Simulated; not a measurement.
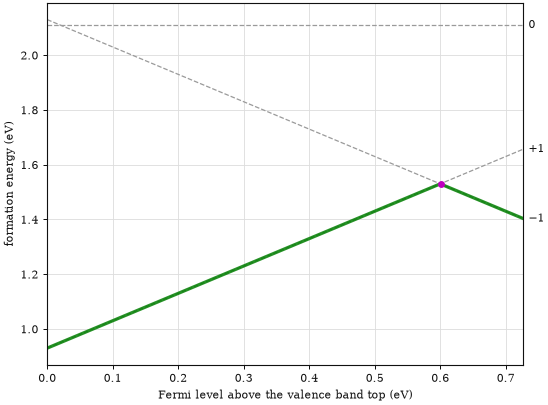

The picture above shows the formation energy of each charge state against the Fermi level for interstitial (added H) in Ga₂AsP. The thick line follows the lowest charge state; the axis spans the host's computed gap.

Cell as given: a = 6.892 Å, b = 6.892 Å, c = 6.892 Å, α = 33.53°, β = 33.53°, γ = 33.54°; 4 atoms.

How it was computed, with an electronic-structure code: charge states of a point defect in a periodic supercell, each relaxed, energies over the elements' standard states with the Fermi level at the host's valence band top, point-charge and potential alignment terms added, no band filling term, levels over that top; plane waves with PAW datasets; energies extrapolated to zero smearing. Level: PBE, allowed.

```tsv
setting	value
host atoms in supercell	28
wave cutoff	420 eV
k mesh	2×2×2
occupations	Gaussian
smearing width	0.01 eV
k shift	(0.5, 0.5, 0.5) (mesh steps)
start displacement	0.06 Å
defect kind	interstitial
added element	H
defect place	(0.3571, 0.3929, 0.3929) (fraction of the host cell vector)
host gap	0.727 eV
static dielectric xx yy zz	(14.67, 14.67, 14.57)
```

> Where do the charge transition levels lie?

The stable charge changes at 0.60 eV (+1/−1) above the valence band top.

> Which charge is stable in p-type, intrinsic and n-type conditions?

Of the charges run, the lowest is +1 at the valence band top, +1 at mid-gap and −1 at the conduction band bottom, 0.73 eV higher.

> Is any charge state skipped?

Charge 0 is never the lowest although its neighbours on both sides are, a negative-U behaviour.

Keep in mind: a crossing between the sampled k points may be missed; charged cell in a neutralising background; coarse k mesh; potential alignment in doubt; random start near the defect, other minima possible; small supercell.

Wall times: PBE single point (28 atoms), 20 s on 4 threads of Arm Neoverse V2; PBE relaxation (3 runs, 29 atoms), 94 s to 3.8 min each on 4 threads of Intel Xeon 6975P-C (Granite Rapids). Launch command: `dft run input.yaml --threads 4 --pin off --max-ram 10240MiB --backend cpu --events-out ev --progress --plain --runs-dir out`. The times give a sense of scale, and aren't a controlled comparison. The machines were shared with other jobs. The program was a development build.
